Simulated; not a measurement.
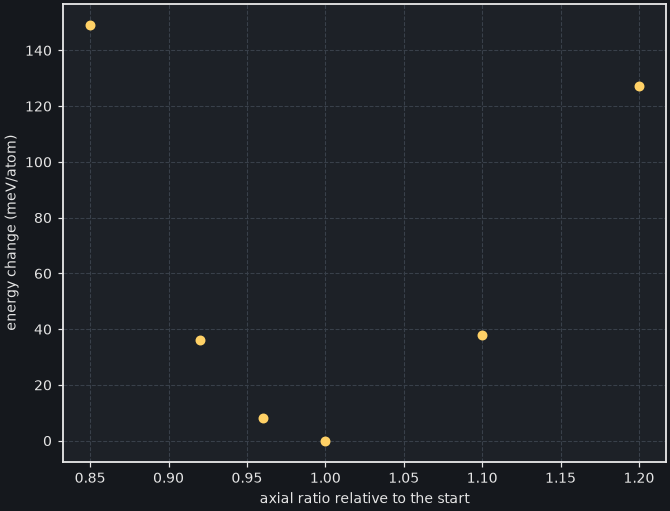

**Figure.** Energy change against relative axial ratio for Cd₂SeS, space group P3m1 (No. 156).

The energy change is 149 meV/atom at relative axial ratio 0.85 and 127 meV/atom at 1.20; the lowest computed point is at relative axial ratio 1.00 (0 meV/atom), and no other minimum shows.

Computed with an electronic-structure code: deformation of a crystal at fixed volume, lengths along the axis scaled against those across it, fractional coordinates fixed, by plane-wave density functional theory with PAW datasets, free energies less that of the undisturbed cell; scalar-relativistic. Level: PBE, no spin polarisation.

wave cutoff 420 eV; k mesh 9×9×4; occupations Gaussian; smearing width 0.05 eV; k shift (0, 0, 0) (mesh steps); start as given; path axial; axis direction (0, 0, 1) (Cartesian unit vector).

The given structure:
```
CELL_PARAMETERS angstrom
4.29765 0.00000 0.00000
-2.14883 3.72188 0.00000
0.00000 0.00000 7.00787
ATOMIC_POSITIONS crystal
Cd 0.00000 0.00000 0.49023
Cd 0.33333 0.66667 0.00964
Se 0.33333 0.66667 0.62575
S 0.00000 0.00000 0.12238
```

Keep in mind: odd k mesh can miss points on the zone edge; reference crystal is not relaxed; the atomic fractions, and in a volume scan the shape, are frozen while scaling, which makes layered, chain and framework solids too stiff.

Cost: 6 of the runs behind this (PBE single point; inputs of 4 atoms) took 11 to 14 s of wall time each (median 13 s), on one thread (processor not recorded). The program was a development build.
